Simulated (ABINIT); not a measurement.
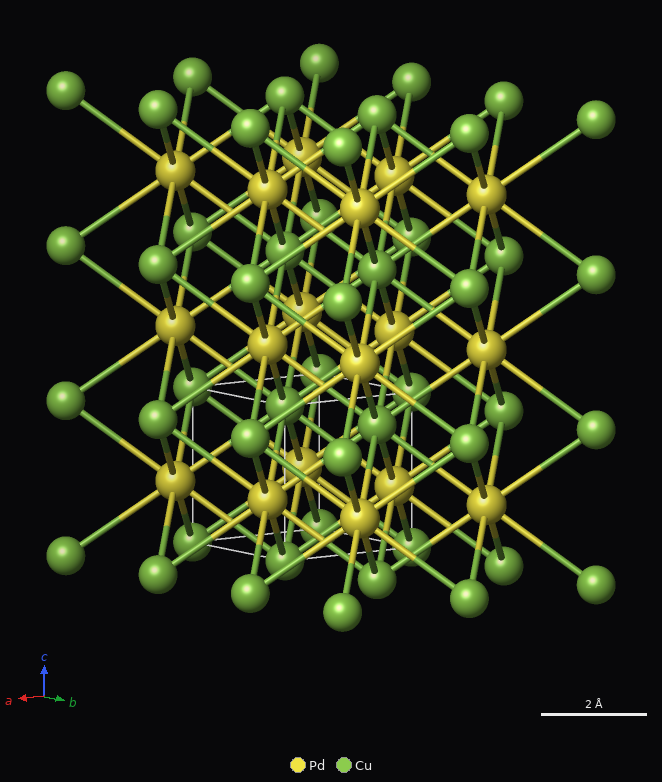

**Figure 1.** The structure as given in the input (ball-and-stick view of the cell of the calculation, repeated 2 × 3 × 3, seen at an oblique angle). An atom can appear more than once, as a periodic image. Near neighbours in the periodic cell (some may lie outside the picture): Pd has 8 Cu at 2.59 Å; Cu has 8 Pd at 2.59 Å.

Single-point calculation of CuPd

System: CuPd (2 atoms in the cell).
Method: Kohn-Sham DFT of a periodic cell, PBE, SPMS NC PBE v1.0, no spin polarisation (ABINIT 10.8.3).

The structure derives from an entry of the Crystallography Open Database.

**The program's output**
```
.Version 10.8.3 of ABINIT
 Symmetries : space group Pm -3 m (#221); Bravais cP (primitive cubic)
================================================================================
 Values of the parameters that define the memory need of the present run
     intxc =       0    ionmov =       0      iscf =       7    lmnmax =       6
     lnmax =       6     mgfft =      32  mpssoang =       3    mqgrid =    3001
     natom =       2  nloc_mem =       1    nspden =       1   nspinor =       1
    nsppol =       1      nsym =      48    n1xccc =    2501    ntypat =       2
    occopt =       7   xclevel =       2
       mpw =        1959          nfft =       32768          nkpt =          35
================================================================================
================================================================================

--------------------------------------------------------------------------------
------------- Echo of variables that govern the present computation ------------
--------------------------------------------------------------------------------
 -outvars: echo values of preprocessed input variables --------
            acell      5.6465016604E+00  5.6465016604E+00  5.6465016604E+00 Bohr
              amu      1.06420000E+02  6.35460000E+01
             ecut      3.70000000E+01 Hartree
              ixc          11
         kptrlatt        9    0    0      0    9    0      0    0    9
          kptrlen      5.08185149E+01
            natom           2
            nband          23
            ngfft          32      32      32
             nkpt          35
            nstep         100
             nsym          48
           ntypat           2
           occopt           7
           prtden           0
        prtebands           0
           prteig           0
            prtwf           0
          spgroup         221
           tolvrs      1.00000000E-08
           tsmear      3.67493222E-03 Hartree
            typat      1  2
           xangst      1.4939999990E+00  1.4939999990E+00  1.4939999990E+00
                       0.0000000000E+00  0.0000000000E+00  0.0000000000E+00
            xcart      2.8232508302E+00  2.8232508302E+00  2.8232508302E+00
                       0.0000000000E+00  0.0000000000E+00  0.0000000000E+00
             xred      5.0000000000E-01  5.0000000000E-01  5.0000000000E-01
                       0.0000000000E+00  0.0000000000E+00  0.0000000000E+00
            znucl       46.00000   29.00000

================================================================================

 chkinp: Checking input parameters for consistency.

================================================================================
== DATASET  1 ==================================================================

--- !DatasetInfo
iteration_state: {dtset: 1, }
dimensions: {natom: 2, nkpt: 35, mband: 23, nsppol: 1, nspinor: 1, nspden: 1, mpw: 1959, }
cutoff_energies: {ecut:  37.0, pawecutdg:  -1.0, }
electrons: {nelect:   3.70000000E+01, charge:   0.00000000E+00, occopt:   7.00000000E+00, tsmear:   3.67493222E-03, }
meta: {optdriver: 0, ionmov: 0, optcell: 0, iscf: 7, paral_kgb: 0, }
...

 Exchange-correlation functional for the present dataset will be:
  GGA: Perdew-Burke-Ernzerhof functional - ixc=11
  J.P.Perdew, K.Burke, M.Ernzerhof, PRL 77, 3865 (1996)

 Real(R)+Recip(G) space primitive vectors, cartesian coordinates (Bohr,Bohr^-1):
 R(1)=  5.6465017  0.0000000  0.0000000  G(1)=  0.1771008  0.0000000  0.0000000
 R(2)=  0.0000000  5.6465017  0.0000000  G(2)=  0.0000000  0.1771008  0.0000000
 R(3)=  0.0000000  0.0000000  5.6465017  G(3)=  0.0000000  0.0000000  0.1771008
 Unit cell volume ucvol=  1.8002731E+02 bohr^3
 Angles (23,13,12)=  9.00000000E+01  9.00000000E+01  9.00000000E+01 degrees

 getcut: wavevector=  0.0000  0.0000  0.0000  ngfft=  32  32  32
         ecut(hartree)=     37.000   => boxcut(ratio)=   2.06969

--- Pseudopotential description ------------------------------------------------
- pspini: atom type   1  psp file is ./46_Pd_18_1.9_2.2_pbe_n_v1.0.psp8
    8   11    2    4       600   0.00000      pspcod,pspxc,lmax,lloc,mmax,r2well
    5.99000000000000    7.00000000000000    0.00000000000000   rchrg,fchrg,qchrg
     nproj     2     2     2
     extension_switch     1

- pspini: atom type   2  psp file is ./29_Cu_19_1.7_1.9_pbe_n_v1.0.psp8
    8   11    2    4       600   0.00000      pspcod,pspxc,lmax,lloc,mmax,r2well
    5.99000000000000    3.50000000000000    0.00000000000000   rchrg,fchrg,qchrg
     nproj     2     2     2
     extension_switch     1

   2.68817865E+03                                ecore*ucvol(ha*bohr**3)
--------------------------------------------------------------------------------

================================================================================

--- !BeginCycle
iteration_state: {dtset: 1, }
solver: {iscf: 7, nstep: 100, nline: 4, wfoptalg: 0, }
tolerances: {tolvrs: 1.00E-08, }
...

     iter   Etot(hartree)      deltaE(h)  residm     vres2
 ETOT  1  -315.70797153177    -3.157E+02 3.742E-01 2.714E+02
 ETOT  2  -315.89624023244    -1.883E-01 2.262E-02 4.659E+02
 ETOT  3  -316.12224789442    -2.260E-01 1.408E-02 1.298E+01
 ETOT  4  -316.12205661462     1.913E-04 1.550E-03 1.562E+01
 ETOT  5  -316.12560334860    -3.547E-03 2.144E-03 3.116E+00
 ETOT  6  -316.12651609676    -9.127E-04 3.171E-04 2.213E-03
 ETOT  7  -316.12651667297    -5.762E-07 2.079E-04 9.528E-04
 ETOT  8  -316.12651693798    -2.650E-07 2.462E-04 2.024E-05
 ETOT  9  -316.12651694352    -5.540E-09 5.460E-05 5.806E-08
 ETOT 10  -316.12651694355    -2.461E-11 1.737E-04 1.302E-11

 At SCF step   10       vres2   =  1.30E-11 < tolvrs=  1.00E-08 =>converged.

 Cartesian components of stress tensor (hartree/bohr^3)
  sigma(1 1)= -1.66104581E-04  sigma(3 2)=  0.00000000E+00
  sigma(2 2)= -1.66104581E-04  sigma(3 1)=  0.00000000E+00
  sigma(3 3)= -1.66104581E-04  sigma(2 1)=  0.00000000E+00

--- !ResultsGS
iteration_state: {dtset: 1, }
comment   : Summary of ground state results
lattice_vectors:
- [  5.6465017,   0.0000000,   0.0000000, ]
- [  0.0000000,   5.6465017,   0.0000000, ]
- [  0.0000000,   0.0000000,   5.6465017, ]
lattice_lengths: [   5.64650,    5.64650,    5.64650, ]
lattice_angles: [ 90.000,  90.000,  90.000, ] # degrees, (23, 13, 12)
lattice_volume:   1.8002731E+02
convergence: {deltae: -2.461E-11, res2:  1.302E-11, residm:  1.737E-04, diffor: null, }
etotal    :  -3.16126517E+02
entropy   :   0.00000000E+00
fermie    :   2.85150136E-01
cartesian_stress_tensor: # hartree/bohr^3
- [ -1.66104581E-04,   0.00000000E+00,   0.00000000E+00, ]
- [  0.00000000E+00,  -1.66104581E-04,   0.00000000E+00, ]
- [  0.00000000E+00,   0.00000000E+00,  -1.66104581E-04, ]
pressure_GPa:   4.8870E+00
xred      :
- [  5.0000E-01,   5.0000E-01,   5.0000E-01, Pd]
- [  0.0000E+00,   0.0000E+00,   0.0000E+00, Cu]
cartesian_forces: # hartree/bohr
- [ -0.00000000E+00,  -0.00000000E+00,  -0.00000000E+00, ]
- [ -0.00000000E+00,  -0.00000000E+00,  -0.00000000E+00, ]
force_length_stats: {min:   0.00000000E+00, max:   0.00000000E+00, mean:   0.00000000E+00, }
...

 Integrated electronic density in atomic spheres:
 ------------------------------------------------
 Atom  Sphere_radius  Integrated_density
    1        2.00000         15.24945672
    2        2.00000         17.32025748
================================================================================

 ----iterations are completed or convergence reached----

 Mean square residual over all n,k,spin=   47.853E-08; max=  17.367E-05
 reduced coordinates (array xred) for    2 atoms
       0.500000000000      0.500000000000      0.500000000000
       0.000000000000      0.000000000000      0.000000000000
 rms dE/dt=  0.0000E+00; max dE/dt=  0.0000E+00; dE/dt below (all hartree)
    1       0.000000000000      0.000000000000      0.000000000000
    2       0.000000000000      0.000000000000      0.000000000000

 cartesian coordinates (angstrom) at end:
    1      1.49399999899127     1.49399999899127     1.49399999899127
    2      0.00000000000000     0.00000000000000     0.00000000000000

 cartesian forces (hartree/bohr) at end:
    1     -0.00000000000000    -0.00000000000000    -0.00000000000000
    2     -0.00000000000000    -0.00000000000000    -0.00000000000000
 frms,max,avg= 0.0000000E+00 0.0000000E+00   0.000E+00  0.000E+00  0.000E+00 h/b

 cartesian forces (eV/Angstrom) at end:
    1     -0.00000000000000    -0.00000000000000    -0.00000000000000
    2     -0.00000000000000    -0.00000000000000    -0.00000000000000
 frms,max,avg= 0.0000000E+00 0.0000000E+00   0.000E+00  0.000E+00  0.000E+00 e/A
 length scales=  5.646501660400  5.646501660400  5.646501660400 bohr
              =  2.987999997983  2.987999997983  2.987999997983 angstroms
 Fermi (or HOMO) energy (hartree) =   0.28515   Average Vxc (hartree)=  -0.49983
 Eigenvalues (hartree) for nkpt=  35  k points:
 kpt#   1, nband= 23, wtk=  0.00137, kpt=  0.0000  0.0000  0.0000 (reduced coord)
  -3.82003   -2.79087   -2.25436   -2.25436   -2.25436   -1.53307   -1.53307   -1.53307
  -0.00230    0.11939    0.11939    0.19686    0.19686    0.19686    0.24645    0.24645
   0.28132    0.28132    0.28132    0.61413    0.61413    0.61413    0.87236
      occupation numbers for kpt#   1
   2.00000    2.00000    2.00000    2.00000    2.00000    2.00000    2.00000    2.00000
   2.00000    2.00000    2.00000    2.00000    2.00000    2.00000    2.00000    2.00000
   1.85957    1.85957    1.85957    0.00000    0.00000    0.00000    0.00000
 prteigrs : prtvol=0 or 1, do not print more k-points.

--- !EnergyTerms
iteration_state     : {dtset: 1, }
comment             : Components of total free energy in Hartree
kinetic             :  1.21540201022701E+02
hartree             :  7.72474875664515E+01
xc                  : -4.18495745203202E+01
Ewald energy        : -2.20674067486848E+02
psp_core            :  1.49320607194537E+01
local_psp           : -1.99172469425943E+02
non_local_psp       : -6.81498266801968E+01
internal            : -3.16126188804702E+02
'-kT*entropy'       : -3.28138845734220E-04
total_energy        : -3.16126516943547E+02
total_energy_eV     : -8.60224075514752E+03
band_energy         : -3.17348240586220E+01
...

 Cartesian components of stress tensor (hartree/bohr^3)
  sigma(1 1)= -1.66104581E-04  sigma(3 2)=  0.00000000E+00
  sigma(2 2)= -1.66104581E-04  sigma(3 1)=  0.00000000E+00
  sigma(3 3)= -1.66104581E-04  sigma(2 1)=  0.00000000E+00

-Cartesian components of stress tensor (GPa)         [Pressure=  4.8870E+00 GPa]
- sigma(1 1)= -4.88696549E+00  sigma(3 2)=  0.00000000E+00
- sigma(2 2)= -4.88696549E+00  sigma(3 1)=  0.00000000E+00
- sigma(3 3)= -4.88696549E+00  sigma(2 1)=  0.00000000E+00

== END DATASET(S) ==============================================================
================================================================================

 -outvars: echo values of variables after computation  --------
            acell      5.6465016604E+00  5.6465016604E+00  5.6465016604E+00 Bohr
           etotal     -3.1612651694E+02
            fcart     -0.0000000000E+00 -0.0000000000E+00 -0.0000000000E+00
                      -0.0000000000E+00 -0.0000000000E+00 -0.0000000000E+00
           strten     -1.6610458084E-04 -1.6610458084E-04 -1.6610458084E-04
                       0.0000000000E+00  0.0000000000E+00  0.0000000000E+00
           xangst      1.4939999990E+00  1.4939999990E+00  1.4939999990E+00
                       0.0000000000E+00  0.0000000000E+00  0.0000000000E+00
             xred      5.0000000000E-01  5.0000000000E-01  5.0000000000E-01
                       0.0000000000E+00  0.0000000000E+00  0.0000000000E+00
 Calculation completed.
```

The run was set up as follows.

**Input**
```
# Pseudopotentials
pp_dirpath "./"
pseudos "46_Pd_18_1.9_2.2_pbe_n_v1.0.psp8, 29_Cu_19_1.7_1.9_pbe_n_v1.0.psp8"

# Structure
acell 5.6465016604 5.6465016604 5.6465016604
rprim
     1.0000000000     0.0000000000     0.0000000000
     0.0000000000     1.0000000000     0.0000000000
     0.0000000000     0.0000000000     1.0000000000
ntypat 2
znucl 46 29
natom 2
typat 1 2
xred
     0.5000000000     0.5000000000     0.5000000000
     0.0000000000     0.0000000000     0.0000000000

# Plane-wave basis
ecut 37.0

# k points
kptopt 1
ngkpt 9 9 9
nshiftk 1
shiftk 0.0 0.0 0.0

# Exchange and correlation
ixc 11

# Bands and occupations
nband 23
occopt 7
tsmear 0.1 eV

# SCF cycle
nstep 100
tolvrs 1.0e-8

# Output
iomode 3
prtwf 0
prtden 0
prteig 0
prtebands 0
```

Run as:
```bash
abinit run.abi > log 2>&1
```

**Results in brief**

| quantity | value |
| --- | --- |
| outcome | converged |
| space group (tolerance 0.01 Å) | Pm-3m (221) |
| electrons treated | 37 |
| free energy | −8602.2408 eV |
| Fermi energy | 7.759 eV |
| gap on the k-point mesh | none (metallic) |
| pressure | 4.89 GPa |
| largest force (length of the vector) | under 0.001 eV/Å |
| hardware | 1 thread of Arm Neoverse V2, 24 GiB of memory available, shared host |
| wall time | 35 s |
| peak memory | 0.08 GiB |
